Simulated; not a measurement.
Input

```
crystal:
  lattice:
    - [3.236807729, 0.0, 0.0]
    - [0.0, 3.9239970207, 0.0]
    - [0.0, 0.0, 8.0513340347]
  atoms:
    - { symbol: Ti, position: [0.0, 0.5, 0.0938318498] }
    - { symbol: Ti, position: [0.5, 0.0, 0.9061681502] }
    - { symbol: "N", position: [0.5, 0.5, 0.9515288961] }
    - { symbol: "N", position: [0.0, 0.0, 0.0484711039] }
    - { symbol: Cl, position: [0.5, 0.5, 0.3196346767] }
    - { symbol: Cl, position: [0.0, 0.0, 0.6803653233] }
basis:
  ecutwfc: 420
kpoints:
  mp_grid: { grid: [12, 10, 6] }
hamiltonian:
  xc: pbesol
scf:
  occupations: { method: gaussian, width: 0.02 }
output:
  forces: true
  stress: true
  eigenvalues: true
  write_density: true
  write_potential: true
  elf: true
  volumetric_format: npy
relax:
  adjacent_minimum: "off"
  f_tol: 0.005
  max_steps: 80
  cell: { stress_tol: 0.05 }
```

Launched as:

```sh
dft run input.yaml --threads 2 --pin off --max-ram 5120MiB --backend cpu --events-out ev --progress --plain --runs-dir out
```

Below, planes, directions and counts refer to the conventional cell (a = 3.23 Å, b = 3.92 Å, c = 8.27 Å, α = 90.00°, β = 90.00°, γ = 90.00°).

The fields are those of the run's last geometry, not of the input's.

Space group Pmmn; computed without spin polarisation.

Level of theory: DFT PBEsol, scalar-relativistic, plane waves, PAW.

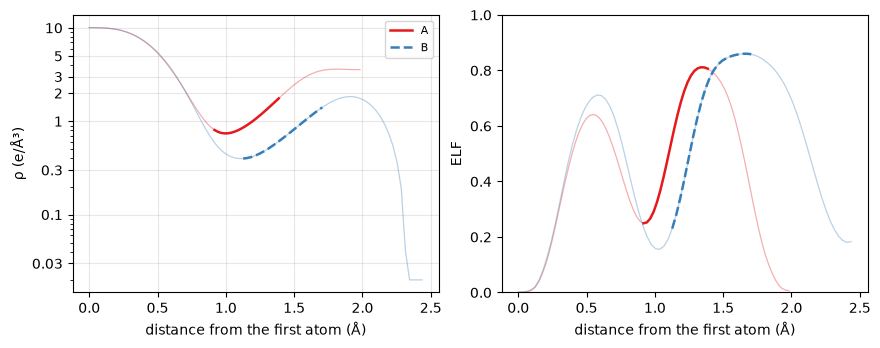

TiNCl. Valence pseudo-density and electron localisation function along straight lines between neighbouring atoms. Thin, pale parts lie inside the atomic spheres.

Core electrons are frozen (PAW), and the valence fields are smoothed inside the atomic spheres.

Which curve belongs to which contact (Ti–Cl and Ti–N)? The first atom named is at distance zero.

Answer. Curve A: Ti–N (1.98 Å): ρ is about 0.74 e/Å³ halfway; the ELF peaks at about 0.80 in the valence shell of N, 0.6 Å from its nucleus, and is about 0.30 at the midpoint (no localised pair shows between them). Curve B: Ti–Cl (2.44 Å): the density is about 0.43 e/Å³ at the midpoint; the ELF peaks at about 0.85 in the valence shell of Cl, 0.8 Å from its nucleus, and is about 0.40 at the midpoint.

A run of the PBEsol cell relaxation behind this (6 atoms in its input) took 82 s of wall time on 2 threads of Intel Xeon 6975P-C (Granite Rapids), with a peak memory of 0.73 GiB. The host was shared with other jobs. The program was a development build.
